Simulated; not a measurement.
## Single-point calculation, with input and output: HgPdF4 (charge −0.25) (part 2 of 2)

The same run, continued: HgPdF4 (P2₁/c, 12 atoms in the cell, total charge −0.25); DFT r2SCAN, scalar-relativistic, plane waves, PAW, spin-polarised; cutoff 500 eV, 6×6×6 k-mesh, Gaussian smearing of 0.05 eV, collinear spins. The structure derives from a Materials Project entry.

Geometry of the input (Å; fractional positions):
```
5.6374  0.0000  0.0000
0.0000  5.5727  0.0000
-0.0517  0.0000  5.5740
Hg 0.5000  0.5000  0.0000
Hg 0.5000  0.0000  0.5000
Pd 0.0000  0.5000  0.5000
Pd 0.0000  0.0000  0.0000
F  0.1535  0.1718  0.6758
F  0.8465  0.6718  0.8242
F  0.3292  0.8456  0.1464
F  0.6708  0.3456  0.3536
F  0.8465  0.8282  0.3242
F  0.1535  0.3282  0.1758
F  0.6708  0.1544  0.8536
F  0.3292  0.6544  0.6464
```

## Output, continued
```
--- Per-component energies (eV) ---
  E_band       = -1974.899644
  E_kinetic    = 3873.088073
  E_local      = -15196.250257  (includes V_loc(G=0)·N_el)
  E_nonlocal   = 1186.326572
  E_hartree    = 6068.948000
  E_xc         = -1356.561732
  E_vxc        = -1949.020878  (∫ρ·V_xc dr)
  E_paw        = -29111.579129  (= ΣΔE_a)
  E_vpaw       = -2165.618296  (= ΣTr[D̂ρ^β])
  E_aug_tail   = 0.009160  (compensation charges beyond the density's cutoff)
  E_vtau       = 138.664442  (kinetic-family band-sum trace: ∫τ·v_τ [+ j·A + Jᵃ·Aᵃ] dr)
  E_ewald      = -13560.250457
  E_core_change = -1.453161  (= ΣΔE_core)
  E_smearing   = -0.004735  (= −TS)
  E_closure    = -0.000000  (closes the sum)
  E_deformation_potential = -3.316712  (in the stress; not in F)
  Σ components = -48097.727665   (vs F -48097.727665, Δ=0.00e0)
--- Forces (eV/Å), atoms counted from 1 ---
  atom   1  Hg     0.00000000     0.00000000     0.00000000
  atom   2  Hg    -0.00000000     0.00000000     0.00000000
  atom   3  Pd    -0.00000000     0.00000000     0.00000000
  atom   4  Pd     0.00000000     0.00000000     0.00000000
  atom   5  F     -0.02769514     0.03192630     0.08572161
  atom   6  F      0.02769514     0.03192630    -0.08572161
  atom   7  F     -0.01203507    -0.03973690    -0.05131406
  atom   8  F      0.01203507    -0.03973690     0.05131406
  atom   9  F      0.02769514    -0.03192630    -0.08572161
  atom  10  F     -0.02769514    -0.03192630     0.08572161
  atom  11  F      0.01203507     0.03973690     0.05131406
  atom  12  F     -0.01203507     0.03973690    -0.05131406
  max |Σ_I F_I| component: 6.94e-18 eV/Å
--- Stress (GPa, compression-positive) ---
       -3.631929       0.000000      -0.594124
        0.000000      -3.901514       0.000000
       -0.594205       0.000000      -3.772053
  P = ⅓ Tr σ = -3.7685 GPa (-37.685 kbar)
--- Band table (eV; the first three rows and the last of 160) ---
  k-point 0 ↑: bands = ["-108.4240", "-108.4240", "-80.4502", "-80.4501", "-56.3751", "-56.3751", "-56.3534", "-56.3528", "-56.3463", "-56.3459", "-45.4309", "-45.4296", "-45.4089", "-45.4061", "-45.2012", "-45.2002", "-17.0858", "-16.8089", "-16.8019", "-16.7482", "-16.7135", "-16.6689", "-16.6368", "-16.4987", "0.0488", "0.0813", "0.1234", "0.3898", "0.5126", "0.6206", "0.6750", "0.8690", "1.4200", "1.6168", "1.6790", "1.7974", "1.8456", "1.8953", "1.9526", "1.9578", "2.0433", "2.0661", "2.1399", "2.8611", "2.9461", "3.0740", "3.1124", "3.1125", "3.1212", "3.2313", "3.2657", "3.5157", "3.7066", "3.7152", "3.8057", "3.8417", "3.9047", "4.4229", "4.6748", "4.8484", "5.0941", "5.2258", "5.4428", "5.6444", "6.0538", "6.2070", "6.5337", "6.6812", "7.4795", "10.6838", "13.5534", "14.4906", "14.6810", "14.8542", "15.4830", "16.8122", "17.3361", "18.0096", "18.1596", "18.2568", "19.0687", "19.1995"]
  k-point 1 ↑: bands = ["-108.4240", "-108.4240", "-80.4502", "-80.4501", "-56.3751", "-56.3751", "-56.3533", "-56.3529", "-56.3462", "-56.3459", "-45.4308", "-45.4297", "-45.4088", "-45.4063", "-45.2012", "-45.2003", "-17.0665", "-16.8228", "-16.7999", "-16.7576", "-16.7005", "-16.6654", "-16.6386", "-16.5131", "0.0901", "0.1202", "0.1978", "0.4471", "0.5538", "0.6775", "0.7063", "0.8691", "1.2737", "1.4703", "1.5029", "1.5820", "1.8207", "1.8327", "2.0348", "2.0573", "2.0991", "2.1455", "2.1967", "2.6211", "2.9350", "2.9837", "3.0187", "3.0881", "3.2126", "3.2317", "3.4210", "3.6175", "3.6784", "3.7830", "3.7912", "3.8715", "3.9393", "4.4733", "4.8110", "4.9148", "5.1232", "5.2307", "5.4103", "5.5604", "6.0051", "6.1864", "6.4846", "6.5679", "7.7484", "10.4919", "13.5262", "14.2896", "14.6371", "15.0700", "15.9017", "16.7230", "17.1374", "17.8181", "17.9598", "18.0138", "18.9083", "19.4230"]
  k-point 2 ↑: bands = ["-108.4240", "-108.4240", "-80.4501", "-80.4501", "-56.3751", "-56.3751", "-56.3532", "-56.3530", "-56.3462", "-56.3460", "-45.4305", "-45.4299", "-45.4082", "-45.4068", "-45.2010", "-45.2005", "-17.0137", "-16.8698", "-16.7939", "-16.7728", "-16.6714", "-16.6492", "-16.6448", "-16.5520", "0.1907", "0.1947", "0.4172", "0.5764", "0.6527", "0.6976", "0.8596", "0.9210", "1.0817", "1.1909", "1.2392", "1.3993", "1.5593", "1.6997", "2.0263", "2.0567", "2.1574", "2.1575", "2.3109", "2.4713", "2.7588", "2.8072", "3.0944", "3.1018", "3.2247", "3.4117", "3.4863", "3.5737", "3.7207", "3.7860", "3.8127", "4.1069", "4.1086", "4.4953", "5.0870", "5.1125", "5.1973", "5.2401", "5.3293", "5.3755", "5.8948", "6.1655", "6.2730", "6.3594", "8.4094", "9.9604", "13.5113", "13.8488", "15.0085", "15.6361", "15.9391", "16.8229", "16.8680", "17.2663", "17.5519", "18.0360", "18.9455", "19.4147"]
  k-point 79 ↓: bands = ["-108.4161", "-108.4161", "-78.5834", "-78.5834", "-56.3666", "-56.3666", "-56.3443", "-56.3443", "-56.3361", "-56.3361", "-43.4505", "-43.4505", "-43.4466", "-43.4466", "-43.4398", "-43.4398", "-16.6893", "-16.6893", "-16.6403", "-16.6403", "-16.3919", "-16.3919", "-16.3390", "-16.3390", "0.1885", "0.1885", "0.4818", "0.4818", "0.8249", "0.8249", "1.1888", "1.1888", "1.6212", "1.6212", "1.9690", "1.9690", "2.3237", "2.3237", "2.4491", "2.4491", "2.5867", "2.5867", "2.6964", "2.6964", "2.9576", "2.9576", "3.2356", "3.2356", "3.4168", "3.4168", "3.5131", "3.5131", "3.5315", "3.5315", "4.0886", "4.0886", "4.5869", "4.5869", "5.6309", "5.6309", "5.8337", "5.8337", "6.0224", "6.0224", "8.0099", "8.0099", "8.9223", "8.9223", "10.2416", "10.2416", "13.9046", "13.9046", "14.5322", "14.5322", "14.6801", "14.6801", "18.9617", "18.9617", "19.8370", "19.8370", "20.5584", "20.5584"]
--- Löwdin populations: 12 sites ---
  site symbol       q [e]    m [muB]
     0     Hg     18.5831     0.0081
     1     Hg     18.5831     0.0081
     2     Pd     16.3845     1.4785
     3     Pd     16.3845     1.4785
     4      F      7.7075     0.1428
     5      F      7.7075     0.1428
     6      F      7.6895     0.0749
     7      F      7.6895     0.0749
     8      F      7.7075     0.1428
     9      F      7.7075     0.1428
    10      F      7.6895     0.0749
    11      F      7.6895     0.0749
  spilling = 0.005495 (of n_electrons = 132.250000)
--- Bader charges: 12 sites ---
  site symbol  charge [e]  shift [e]    m [muB]
     0     Hg      1.3112     0.0020     0.0145
     1     Hg      1.3112     0.0020     0.0145
     2     Pd      1.3017     0.0038     1.5343
     3     Pd      1.3017     0.0038     1.5343
     4      F     -0.6891     0.0015     0.1323
     5      F     -0.6891     0.0015     0.1323
     6      F     -0.6798     0.0014     0.0680
     7      F     -0.6798     0.0014     0.0680
     8      F     -0.6891     0.0015     0.1323
     9      F     -0.6891     0.0015     0.1323
    10      F     -0.6798     0.0014     0.0680
    11      F     -0.6798     0.0014     0.0680
  estimated error of the sums over rays = 3.4e-4 e
```

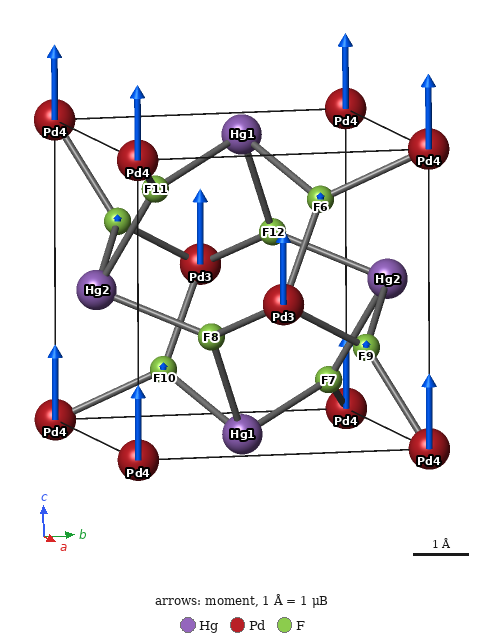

Fig. 1: Magnetic moments of the sites as blue arrows (ball-and-stick view of the cell of the calculation, seen slightly off an axis; atoms are numbered from 1 in the order of the input); small moments hardly show. The run is collinear, so the axis drawn is arbitrary. Site moments: Pd3, Pd4 (1.40 μB); F5, F6, F9, F10 (0.13 μB); F7, F8, F11, F12 (0.07 μB). They are counted near the atoms and needn't add up to the moment of the cell.

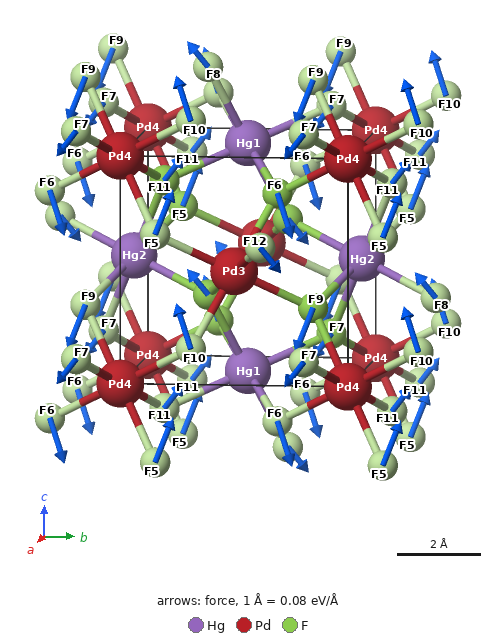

Fig. 2: Forces on the atoms as blue arrows (ball-and-stick view of the cell of the calculation, seen at an oblique angle; neighbours outside the cell are drawn fainter; atoms are numbered from 1 in the order of the input). The largest act on F5, F6, F9, F10 (0.10 eV/Å); F7, F8, F11, F12 (0.07 eV/Å). The geometry is not a stationary point of this energy.

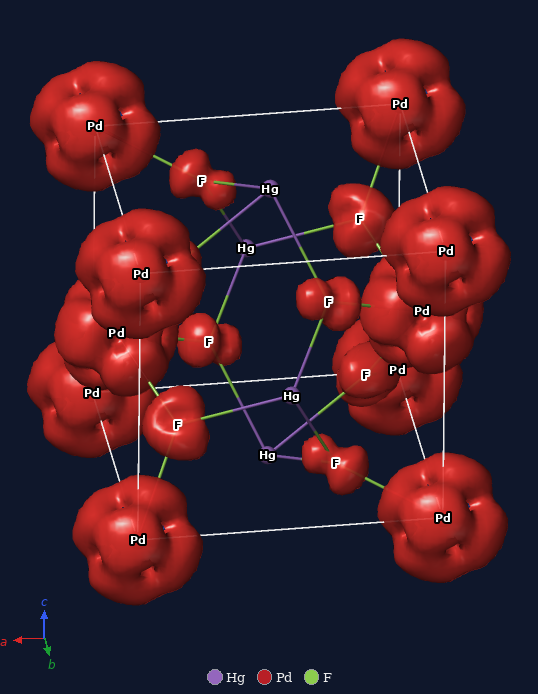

Fig. 3: Isosurfaces of the magnetisation density (up minus down) at +0.03 (red) and −0.03 e/Å³ (blue), seen at an oblique angle. Sticks mark near contacts. The outline is the cell set on symmetry axes. The cell of the calculation (12 atoms) carries 3.9 μB net. The fields are those of the smooth PAW valence density.

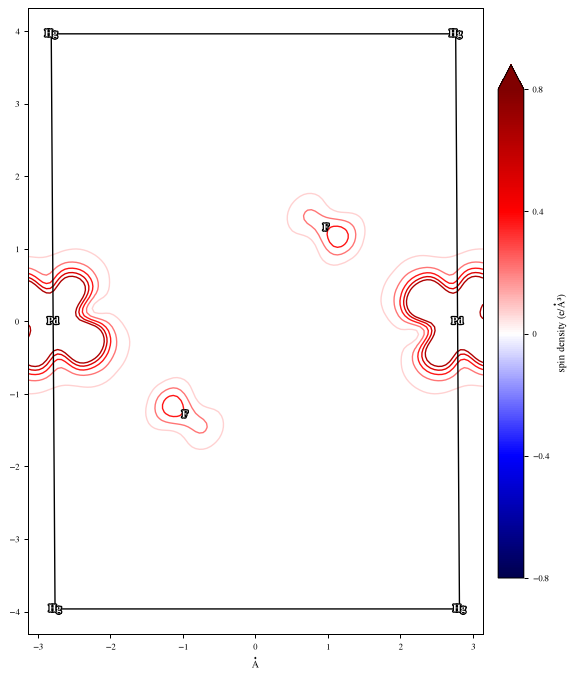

Fig. 4: Spin density (up minus down) on the (11̄0) plane of the conventional cell. Atoms in the plane: Hg, Pd and F. The cell of the calculation (12 atoms) carries 3.9 μB net.

Timing: the run behind this (12 atoms in its input) took 5.2 min of wall time on 4 threads of Arm Neoverse N1, with a peak memory of 2.3 GiB. Launch command: `dft run input.yaml --threads 4 --pin off --max-ram 8192MiB --backend cpu --events-out ev --progress --plain --runs-dir out`. The host was shared, so the time is rough. The program was a development build.
